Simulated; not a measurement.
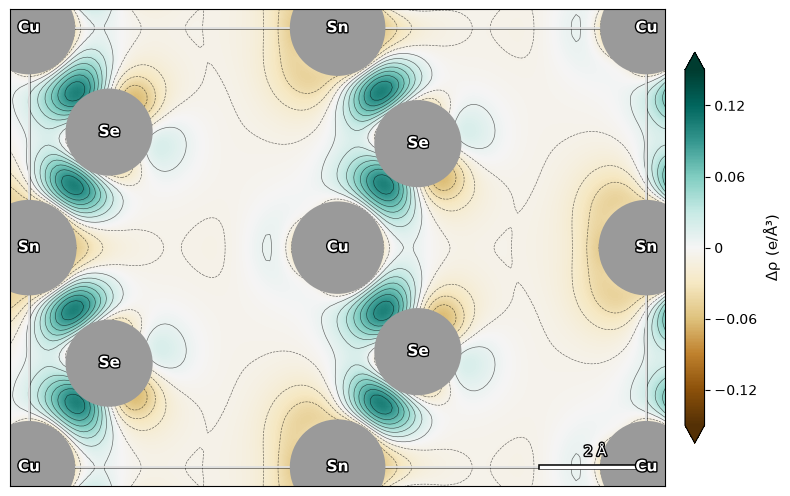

ZnCu2SnSe4. Deformation density (self-consistent density less superposed neutral spherical atoms): a map on the (11̄0) plane of the conventional cell, with grey discs over the atomic cores. Cores are masked to 0.8 Å (Zn), 0.9 Å (Cu), 0.9 Å (Sn) and 0.8 Å (Se).

Space group I-4. The cell comes from a database of computed structures, not from a measurement.

These are results of DFT PBE, scalar-relativistic, plane waves, PAW, not measurements.

The plotted fields are those of the smooth pseudo-waves, so they aren't physical inside the PAW spheres.

Where does charge go when the atoms form this crystal?

Cu–Se (2.44 Å): Δρ is +0.08 e/Å³ at the midpoint.
Se–Zn (2.49 Å): Δρ is +0.09 e/Å³ at the midpoint, with a peak of 0.11 e/Å³ 1.0 Å from Se: a build-up of bond charge (this contact isn't in the plane drawn).
Se–Sn (2.62 Å): Δρ is +0.1 e/Å³ at the midpoint, where it peaks: bond charge of a polar bond.
Over the whole cell, outside the masked cores, the largest gain, 0.11 e/Å³, lies 1.0 Å from a selenium nucleus and 1.5 Å from a zinc one, and the largest loss lies at the edge of the masked core of Se.
The rearranged charge, half the integral of |Δρ|, is about 0.20 e an atom.
Bader charges: Zn +0.71, Cu +0.36, Sn +1.10 and Se −0.64 e.

The run took 78 s on 2 threads of Intel(R) Xeon(R) Processor @ 2.70GHz, on a shared host, peak memory 0.77 GiB.
